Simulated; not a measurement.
The coordinates of a crystal:

```cif
data_structure
_symmetry_space_group_name_H-M 'P -3 m 1'
_symmetry_Int_Tables_number 164
_cell_length_a 2.4947
_cell_length_b 2.4947
_cell_length_c 24.5695
_cell_angle_alpha 90.000
_cell_angle_beta 90.000
_cell_angle_gamma 120.000
_cell_volume 132.42
loop_
_atom_site_label
_atom_site_type_symbol
_atom_site_symmetry_multiplicity
_atom_site_Wyckoff_symbol
_atom_site_fract_x
_atom_site_fract_y
_atom_site_fract_z
_atom_site_occupancy
Cu1 Cu 2 c 0.00000 0.00000 0.37383 1
Cu2 Cu 2 d 0.66667 0.33333 0.29000 1
Cu3 Cu 2 d 0.33333 0.66667 0.45793 1
```

### Say what kind of structure these coordinates give.

The element is copper. The cell holds six atoms. Cu takes three kinds of site: 2c with twelve Cu in a cuboctahedral arrangement at 2.49 to 2.52 Å; 2d with nine Cu at 2.49 to 2.51 Å; 2d with twelve Cu in a cuboctahedral arrangement at 2.49 to 2.52 Å. The contacts within bonding distance build Cu layers parallel to (001).

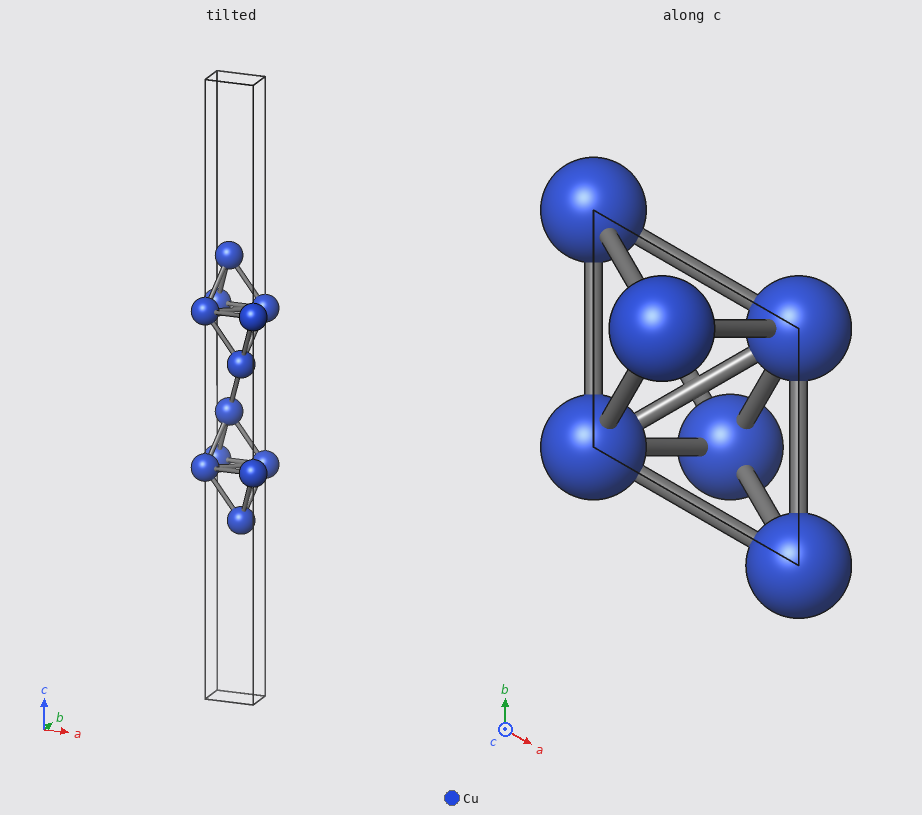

An orthographic ball-and-stick view of the structure, slightly off an axis and along the c axis. The parallelepiped is the simulation cell. Colours: copper blue.

Provenance: a structure listed in the Materials Project. A relaxation with the program, DFT PBEsol, scalar-relativistic, plane waves, PAW gave the geometry drawn.

Run time: the PBEsol cell relaxation behind this (6 atoms in its input) took 2.1 min of wall time on 2 threads of Intel Xeon at 2.7 GHz, with a peak memory of 0.8 GiB. Command: `dft run input.yaml --threads 2 --pin off --max-ram 5120MiB --backend cpu --events-out ev --progress --plain --runs-dir out`. The host was shared with other jobs. The program was a development build.
